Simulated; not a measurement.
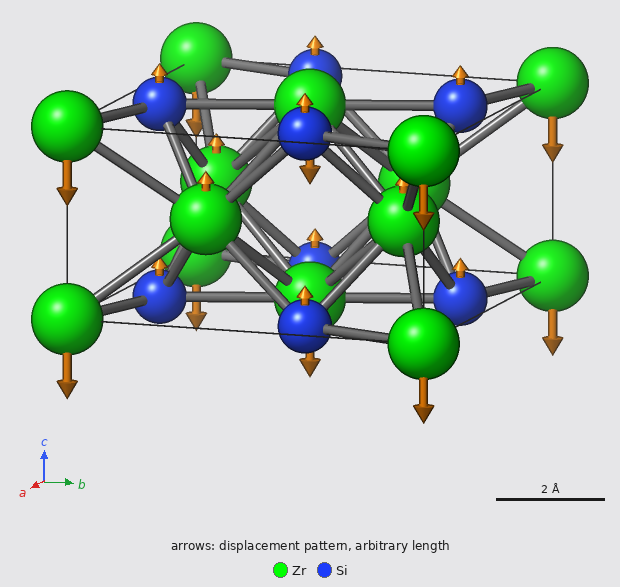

One vibrational mode of solid Zr3Si2 at the zone centre. The orange arrows give the relative displacements of the atoms. A ball-and-stick model of the cell of the calculation, seen slightly off an axis.

Level of theory: DFT PBEsol, scalar-relativistic, plane waves, PAW.

Input file:
```yaml
crystal:
  lattice:
    - [7.0597779539, 0.0, 0.0]
    - [0.0, 7.0597779539, 0.0]
    - [0.0, 0.0, 3.6581122238]
  atoms:
    - { symbol: Zr, position: [0.1742290863, 0.6742290863, 0.5] }
    - { symbol: Zr, position: [0.8257709137, 0.3257709137, 0.5] }
    - { symbol: Zr, position: [0.3257709137, 0.1742290863, 0.5] }
    - { symbol: Zr, position: [0.6742290863, 0.8257709137, 0.5] }
    - { symbol: Zr, position: [0.0, 0.0, 0.0] }
    - { symbol: Zr, position: [0.5, 0.5, 0.0] }
    - { symbol: Si, position: [0.6224972654, 0.1224972654, 0.0] }
    - { symbol: Si, position: [0.3775027346, 0.8775027346, 0.0] }
    - { symbol: Si, position: [0.8775027346, 0.6224972654, 0.0] }
    - { symbol: Si, position: [0.1224972654, 0.3775027346, 0.0] }
basis:
  ecutwfc: 420
kpoints:
  mp_grid: { grid: [6, 6, 10] }
hamiltonian:
  xc: pbesol
scf:
  occupations: { method: fermi_dirac, width: 0.15 }
output:
  eigenvalues: true
phonons:
  method: dfpt
  eigenvectors: true
```

Command:
```bash
dft run input.yaml --threads 4 --pin off --max-ram 12288MiB --backend cpu --events-out ev --progress --plain --runs-dir out
```

The frequencies depend somewhat on the k-mesh and the smearing.

### Describe the mode and give its frequency.

This is the A₂u mode at 20.6 meV, optical level 5 of 19, counted from below (close levels taken together), infrared-active by symmetry. The Zr (2a) sublattice moves against the Zr (4h) and Si sublattices, along c; the kinetic energy is shared as Zr 94 %, Si 6 %. In this calculation the crystal has no gap, so free carriers would screen its infrared response.

Run time: the PBEsol phonon run behind this took 4.1 min of wall time on 4 threads of Intel Xeon Platinum 8488C (Sapphire Rapids), with a peak memory of 4.4 GiB. The host was shared with other jobs. The program was a development build.
